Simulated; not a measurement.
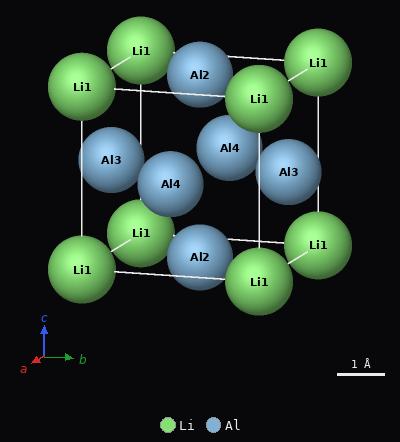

Fig. 1: The structure (spheres-only view of the cell of the calculation, seen slightly off an axis; atoms are numbered from 1 in the order of the input).

# Single-point calculation, with input and output: LiAl3

System: LiAl3 (Pm-3m, 4 atoms in the cell).
Method: DFT, PBE, plane waves, PAW, no spin polarisation.

The structure derives from a Materials Project entry. Figures and captions count atoms from 1; the log counts them from 0 in places.

Log:
```
Engine: dft, x86_64-unknown-linux-gnu
Pseudopotentials: kind: paw
Pseudopotential: Li, paw, valence charge 3, recommended cutoff 420 eV (normal), Li.paw
Pseudopotential: Al, paw, valence charge 3, recommended cutoff 420 eV (normal), Al.paw
Functional definition: PBE
  parameter kappa = 0.804
  parameter beta = 0.06672455060314922
  exchange = pbe_x(kappa = kappa, mu = beta*pi^2/3)
  correlation = pbe_c(beta = beta)
Crystal: 4 atoms, lattice volume = 65.238 Å³
Basis set: ecut = 600 eV, 2109 PW (Γ), exchange–correlation on 72×72×72 points (8 copies of the dense FFT grid, shifted against one another)
Bands: 10, of which v1, the nominal top of the filled ones, is band 6 counted from 1 (5 counted from 0)
Symmetry: 48 space group operations
Space group: Pm-3m (ITA 221), of the structure as read, at distance tolerance 4.0e-5 Å
k-points: 84 of 1728
Non-local potential: Li, projectors of the file, l = 0: 3, l = 1: 2, l = 2: 1
Non-local potential: Al, projectors of the file, l = 0: 2, l = 1: 2, l = 2: 1
PAW form: soft (Blöchl's): semilocal exchange-correlation on the pseudo side does not see the compensation charge
PAW one-centre angular grid: Li, 110 points (default); XC on 64 Gauss nodes
PAW one-centre angular grid: Al, 110 points (default); XC on 64 Gauss nodes
Initial density: superposition of atomic densities (neutral atoms: chi_scale 0, normalization atom), corrected by the library's trained network
Initial wavefunctions: pseudopotential atomic-orbital guess
Functional: x = pbe(κ = 0.804, μ = 0.2195149727645171), c = pbe(β = 0.06672455060314922)
SCF iter   1: F=—  HF=-1817.592305 eV  |F-HF|=—  |Δ(HF+E_count)|=         —  Δρ=1.18e-3  dr2=1.51e-3  ethr=1.77e-3  ⟨swp⟩=5.8  Hψ=6390  notcnv=0
preconditioner: auto → none  [metal: Δε(μ)=0.023 eV  Ē_g=6.635 eV  σ=0.100 eV  W_gap=0.13  n_scr=6 (ndim 8)  ℏωp=14.5 eV  f_vac=0.000  D(μ)=1.46/eV (n_scr^D=6)  sad-step TF]
SCF iter   2: F=—  HF=-1817.592113 eV  |F-HF|=—  |Δ(HF+E_count)|=   1.91e-4  Δρ=7.61e-4  dr2=6.35e-4  ethr=1.26e-5  ⟨swp⟩=1.0  Hψ=1518  notcnv=0
SCF iter   3: F=—  HF=-1817.592016 eV  |F-HF|=—  |Δ(HF+E_count)|=   9.76e-5  Δρ=3.45e-5  dr2=8.96e-7  ethr=5.29e-6  ⟨swp⟩=2.2  Hψ=1219  notcnv=0
SCF iter   4: F=—  HF=-1817.592001 eV  |F-HF|=—  |Δ(HF+E_count)|=   1.48e-5  Δρ=1.02e-5  dr2=8.21e-8  ethr=7.46e-9  ⟨swp⟩=2.2  Hψ=1258  notcnv=0
iter 5 did not close the SCF: its close was put off for the readings that it lacked (scf_convergence_deferred on its scf_iter line)
SCF iter   5: F=-1817.592001 eV  HF=-1817.592001 eV  |F-HF|=2.88e-10  |Δ(HF+E_count)|=   9.92e-9  Δρ=1.46e-6  dr2=2.05e-9  ethr=6.84e-10  ⟨swp⟩=2.0  Hψ=1223  notcnv=0
SCF iter   6: F=-1817.592001 eV  HF=-1817.592001 eV  |F-HF|=1.77e-11  |Δ(HF+E_count)|=  2.52e-10  Δρ=2.74e-7  dr2=4.04e-11  ethr=1.70e-11  ⟨swp⟩=1.8  Hψ=2993  notcnv=0
SCF 1 converged in 6 iterations: F = -1817.592001 eV  dr2 = 4.04e-11
  greatest PAW one-centre occupation: 1.000 electrons in one spin orbital (limit 2), on the Li atom at site 0 (counted from 0), in its partial waves of l = 0
```

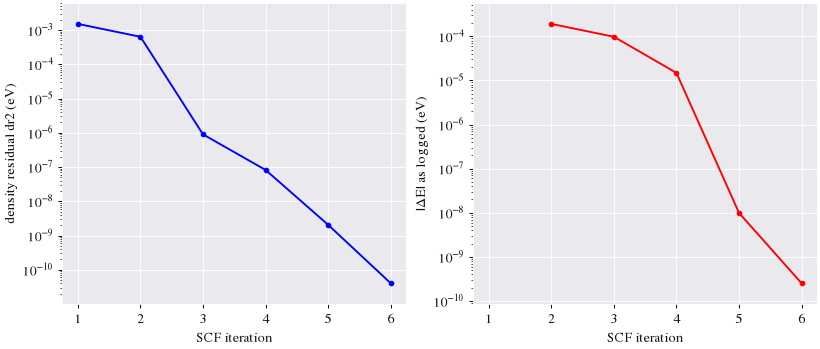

Fig. 2: Convergence of the self-consistent field: density residual dr2 and size of the energy change against the SCF iteration. The residual falls at every step.

```
SCF converged after 6 iterations
Free energy (F): -1817.592001 eV
Harris-Foulkes:  -1817.592001 eV  (|F-HF|=1.77e-11)
Internal energy: -1817.584624 eV  (E = F + TS)
E sigma→0 (E₀):  -1817.588313 eV
Entropy (-TS):   -0.007376 eV (-1.844 meV/atom)
Fermi energy:    6.432098 eV
--- Per-component energies (eV) ---
  E_band       = -55.211581
  E_kinetic    = 88.605201
  E_local      = -95.404767  (includes V_loc(G=0)·N_el)
  E_nonlocal   = -1.663918
  E_hartree    = 38.301686
  E_xc         = -129.003379
  E_vxc        = -99.490638  (∫ρ·V_xc dr)
  E_paw        = -1423.218639  (= ΣΔE_a)
  E_vpaw       = -23.860813  (= ΣTr[D̂ρ^β])
  E_aug_tail   = -0.000044  (compensation charges beyond the density's cutoff)
  E_ewald      = -295.200763
  E_smearing   = -0.007376  (= −TS)
  E_closure    = 0.000000  (closes the sum)
  Σ components = -1817.592001   (vs F -1817.592001, Δ=0.00e0)
--- Forces (eV/Å), atoms counted from 1 ---
  atom   1  Li    -0.00000000     0.00000000    -0.00000000
  atom   2  Al    -0.00000000     0.00000000     0.00000000
  atom   3  Al    -0.00000000    -0.00000000    -0.00000000
  atom   4  Al     0.00000000     0.00000000     0.00000000
  max |Σ_I F_I| component: 2.47e-31 eV/Å
--- Stress (GPa, compression-positive) ---
       -0.008498       0.000000       0.000000
       -0.000000      -0.008498       0.000000
        0.000000      -0.000000      -0.008498
  P = ⅓ Tr σ = -0.0085 GPa (-0.085 kbar)
--- Band table (eV; the first three rows and the last of 84) ---
  k-point 0: bands = ["-39.6867", "-3.4612", "4.4878", "4.4878", "4.4878", "5.7074", "5.7074", "7.7459", "12.6747", "12.6747"]
  k-point 1: bands = ["-39.6867", "-3.4035", "3.7157", "4.5453", "4.5453", "5.7695", "6.3771", "7.9849", "11.6281", "11.6281"]
  k-point 2: bands = ["-39.6867", "-3.2316", "2.6004", "4.7174", "4.7174", "5.9555", "6.9765", "8.9058", "10.4280", "10.4280"]
  k-point 83: bands = ["-39.6860", "2.0030", "2.6017", "2.6017", "2.6017", "3.1201", "3.1201", "3.1201", "7.4332", "18.1424"]
```

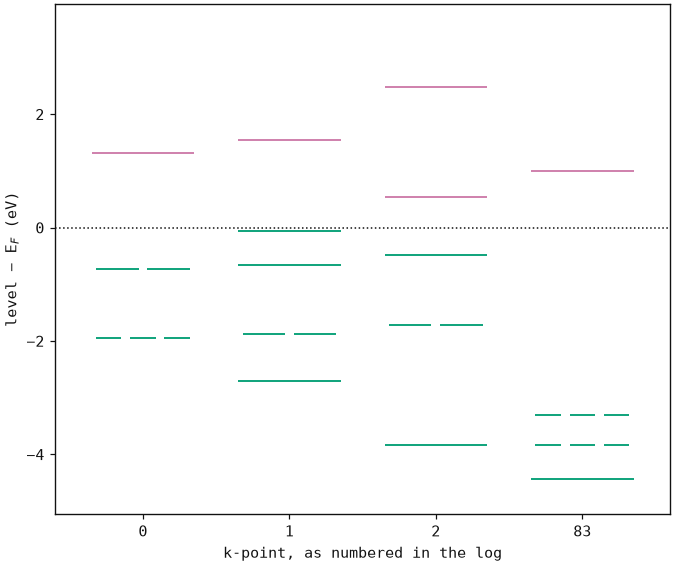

Fig. 3: Kohn–Sham levels near the Fermi level (dotted) at the few k-points that the log prints; levels within 0.02 eV of each other stand side by side. The system is metallic on the full mesh.

The run was set up as follows.

Input file:
```yaml
crystal:
  lattice:
    - [4.0256230358, 0.0, 0.0]
    - [0.0, 4.0256230358, 0.0]
    - [0.0, 0.0, 4.0256230358]
  atoms:
    - { symbol: Li, position: [0.0, 0.0, 0.0] }
    - { symbol: Al, position: [0.5, 0.5, 0.0] }
    - { symbol: Al, position: [0.5, 0.0, 0.5] }
    - { symbol: Al, position: [0.0, 0.5, 0.5] }
basis:
  ecutwfc: "600 eV"
kpoints:
  mp_grid: { grid: [12, 12, 12] }
hamiltonian:
  xc: pbe
scf:
  occupations: { method: gaussian, width: 0.1 }
output:
  forces: true
  eigenvalues: true
  stress: true
```

Launched with:
```bash
dft run input.yaml --threads 1 --pin off --max-ram 2560MiB --backend cpu --events-out ev --progress --plain --runs-dir out
```

Key numbers:

| quantity | value |
| --- | --- |
| outcome | converged |
| space group (tolerance 0.01 Å) | Pm-3m (221) |
| electrons treated | 12 |
| free energy | −1817.5920 eV |
| Fermi energy | 6.432 eV |
| gap on the k-point mesh | none (metallic) |
| pressure | −0.01 GPa |
| largest force (length of the vector) | under 0.001 eV/Å |
| hardware | 1 thread of Intel Xeon @ 2.50GHz (Skylake/Cascade Lake), 192 GiB of memory available, shared host |
| wall time | 9.3 s |
| peak memory | 0.45 GiB |

Remarks:

Settings chosen away from the usual ones: basis.ecutwfc set to 600 eV (from 420).
